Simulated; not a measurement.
ScAl: several calculations on one system

**1. Relaxation**

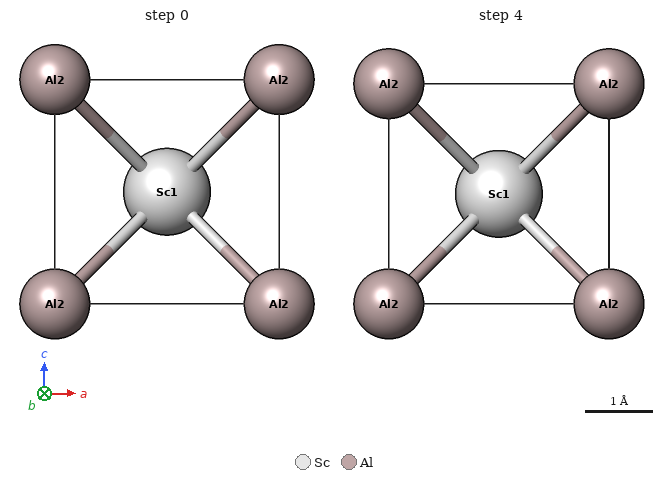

The structure of solid ScAl (set up in Pm-3m) before (left) and after (right) a relaxation, at one scale.

A ball-and-stick model of the cell of the calculation, seen along the b axis.

Case: relaxed functional: LDA.

Method: DFT LDA, scalar-relativistic, plane waves, PAW. Settings: plane-wave cutoff 420 eV; k-point mesh 12 × 12 × 12; occupations gaussian; smearing width 0.1 eV; no spin polarisation; cell and atoms relaxed; force threshold 0.01 eV/Å; at most 60 steps.

Q: Summarise the run.

A: The energy falls by 30.4 meV per cell of the calculation in 3 accepted moves (4 points after the start). All forces vanish by symmetry, so only the cell relaxes. The pressure goes from −4.37 to −0.03 GPa. The SCF was repeated once at an unchanged geometry on a basis and grid sized afresh for the cell, which shifted the energy by 0.3 meV per cell of the calculation at most. No atom moves by more than 0.005 Å relative to the cell. Cell: a = b = c 3.370 → 3.308 Å (−1.9 %). Volume −5.5 %. Among the contacts that change: Sc1–Sc1 3.370 → 3.308 Å, Sc1–Al2 2.919 → 2.865 Å. The space group stays Pm-3m (No. 221).

**2. Relaxation**

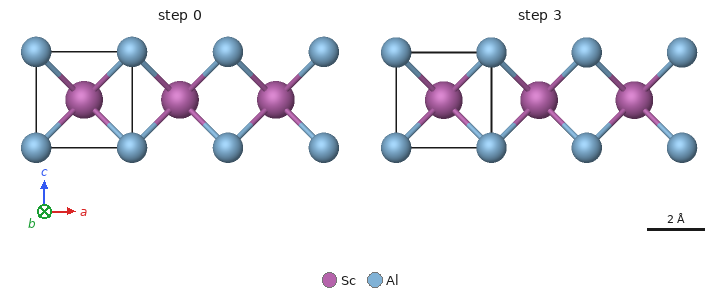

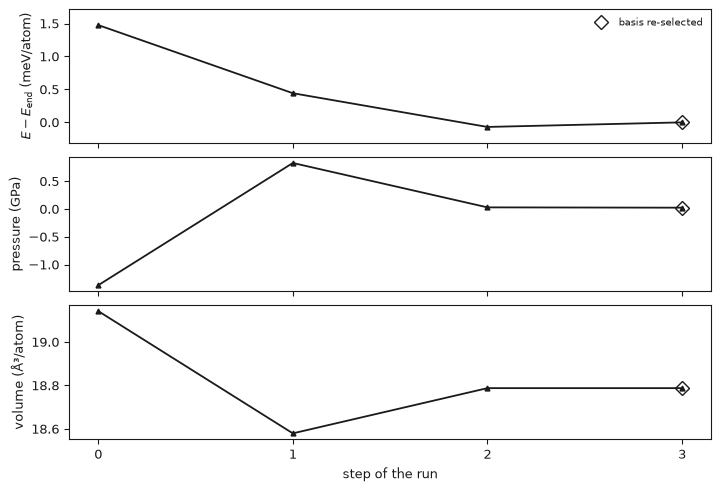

First and last geometry of a relaxation of crystalline ScAl (set up in Pm-3m), with the history of the run. The picture is a ball-and-stick view of the cell of the calculation, repeated 3 × 1 × 1 with one cell outlined, seen along the b axis.

Case: relaxed kmesh: [4, 4, 4] Gamma-centred.

Method: DFT PBEsol, scalar-relativistic, plane waves, PAW.

The input:
```yaml
crystal:
  lattice:
    - [3.37034897, 0.0, 0.0]
    - [0.0, 3.37034897, 0.0]
    - [0.0, 0.0, 3.37034897]
  atoms:
    - { symbol: Sc, position: [0.5, 0.5, 0.5] }
    - { symbol: Al, position: [0.0, 0.0, 0.0] }
basis:
  ecutwfc: 420
kpoints:
  mp_grid: { grid: [4, 4, 4] }
hamiltonian:
  xc: pbesol
scf:
  occupations: { method: gaussian, width: 0.1 }
output:
  forces: true
  stress: true
  eigenvalues: true
relax:
  adjacent_minimum: "off"
  f_tol: 0.01
  max_steps: 60
  cell: { stress_tol: 0.05 }
```

Run as
```bash
dft run input.yaml --threads 1 --pin off --max-ram 2560MiB --backend cpu --events-out ev --progress --plain --runs-dir out
```

What do the curves and the structures tell?

Answer. It converged. The energy falls by 1.5 meV per atom in 2 accepted moves (3 points after the start). All forces vanish by symmetry, so only the cell relaxes. Pressure: −1.37 GPa at the start and 0.02 GPa at the end. At 1 point the geometry stayed and the basis and grid were re-selected for the new cell (energy shift of 0.1 meV per atom at most each time). The atoms keep their places relative to the cell (all moves are under 0.005 Å). The volume changes by −1.9 %, with a = b = c 3.370 → 3.349 Å (−0.6 %). Some distances before and after: Sc1–Sc1 3.370 → 3.349 Å, Sc1–Al2 2.919 → 2.901 Å. The space group stays Pm-3m (No. 221).

Limits of the set-up: the k-point mesh may be coarse for a cell with partly filled bands.

**3. A change**

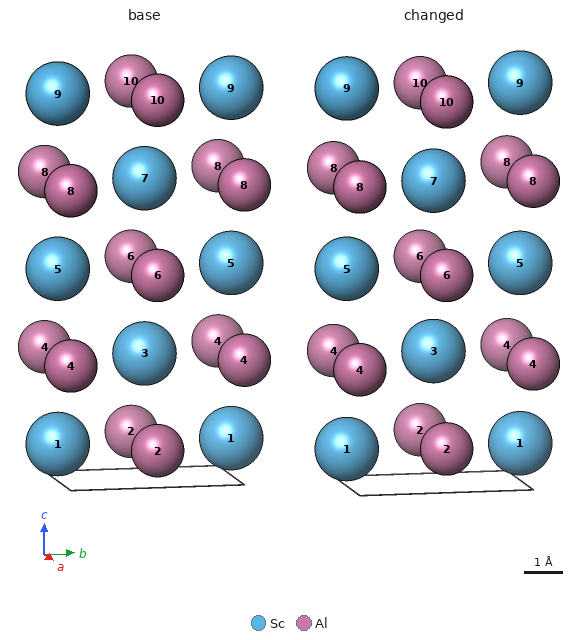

Left: a (1 1 0) slab of ScAl as cut from the relaxed bulk. Right: the same structure after one change, at the same scale. The picture is a spheres-only view of the cell of the calculation, outlined in the plane, without the vacuum, seen slightly off an axis.

These are results of DFT PBEsol, scalar-relativistic, plane waves, PAW, not measurements. Set-up: plane-wave cutoff 420 eV; occupations gaussian; smearing width 0.1 eV; no spin polarisation. The k-mesh is chosen for each cell (10×7×14, 10×7×1).

The atoms of the slab are relaxed at the bulk's in-plane cell.

> What does the change do?

The surface energy (mean of the two faces) falls from 1.51 to 1.47 J/m². The top spacing, between the ScAl and ScAl planes, goes from 2.36 to 2.39 Å (+1.1 %), the bottom one (ScAl to ScAl) from 2.36 to 2.39 Å (+1.1 %). The top plane rumples by 0.18 Å. The cell stays as it was. The largest moves relative to the layer's centre, 0.14 Å, are those of Sc1 and Sc9. Sc1 goes along the normal (−c). Largest moves by element: Sc 0.14 Å, Al 0.10 Å. Among the bonded contacts that change: Sc–Sc 3.344 → 3.298 to 3.490 Å, Al–Sc 2.896 → 2.843 to 2.980 Å.

Wall-clock times, where recorded: PBEsol cell relaxation (2 atoms), 3.6 s; LDA cell relaxation (2 atoms), 14 s; PBEsol single point (2 runs, 2 to 10 atoms), 4.4 to 57 s each; PBEsol relaxation (10 atoms), 3.9 min. They ran on one thread of Intel Xeon Platinum 8259CL (Skylake/Cascade Lake). Each time covers all that its run computed. The hosts were shared with other jobs. The program was a development build.
